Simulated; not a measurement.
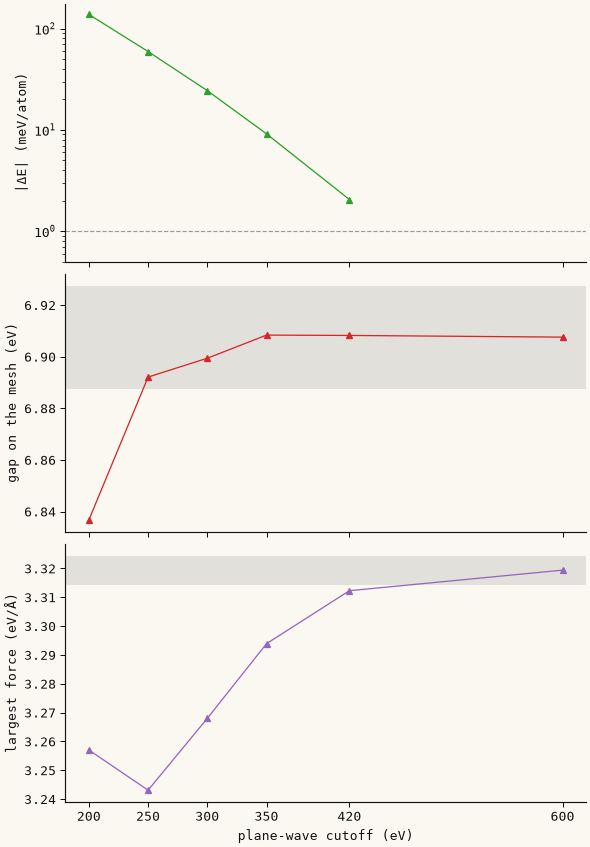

One cell, run at 6 values of the plane-wave cutoff (density cutoff scaled with it).
System: H (P1, 4 atoms in the cell).
Method: DFT PBE, scalar-relativistic, plane waves, PAW; 8×8×4 k-mesh, Gaussian smearing of 0.02 eV.
ΔE is the free energy less its value at the largest setting, 600 eV.
Dashed lines or grey bands mark the tolerance: 1 meV/atom, 0.02 eV and 0.005 eV/Å.
The atoms sit off their equilibrium sites.

Q: From which setting is the free energy converged to 1 meV/atom?

A: The free energy at the last setting but one, 420 eV, is still more than 1 meV/atom from the largest setting's value, so the scan doesn't show it converged. It is off by 140 meV/atom at 200 eV, 24 meV/atom at 300 eV and 2 meV/atom at 420 eV (always above it). The smaller bases give higher energies, which fall towards the limit as the basis grows.

Q: And the gap on the mesh, to 0.02 eV?

A: The gap on the mesh is within 0.02 eV of the largest setting's value from 250 eV on. It is 6.84 eV at 200 eV and 6.91 eV at 600 eV.

Q: How does the largest force behave (tolerance 0.005 eV/Å)?

A: The largest force at the last setting but one, 420 eV, is still more than 0.005 eV/Å from the largest setting's value, so the scan doesn't show it converged. It is 3.257 eV/Å at 200 eV, 3.243 eV/Å at 250 eV, 3.268 eV/Å at 300 eV, 3.312 eV/Å at 420 eV and 3.319 eV/Å at 600 eV.

Timing: 6 timed runs behind this (PBE single point; inputs of 4 atoms) took 0.53 to 1.9 s of wall time each (median 0.76 s), on 2 threads (processor not recorded). The program was a development build.
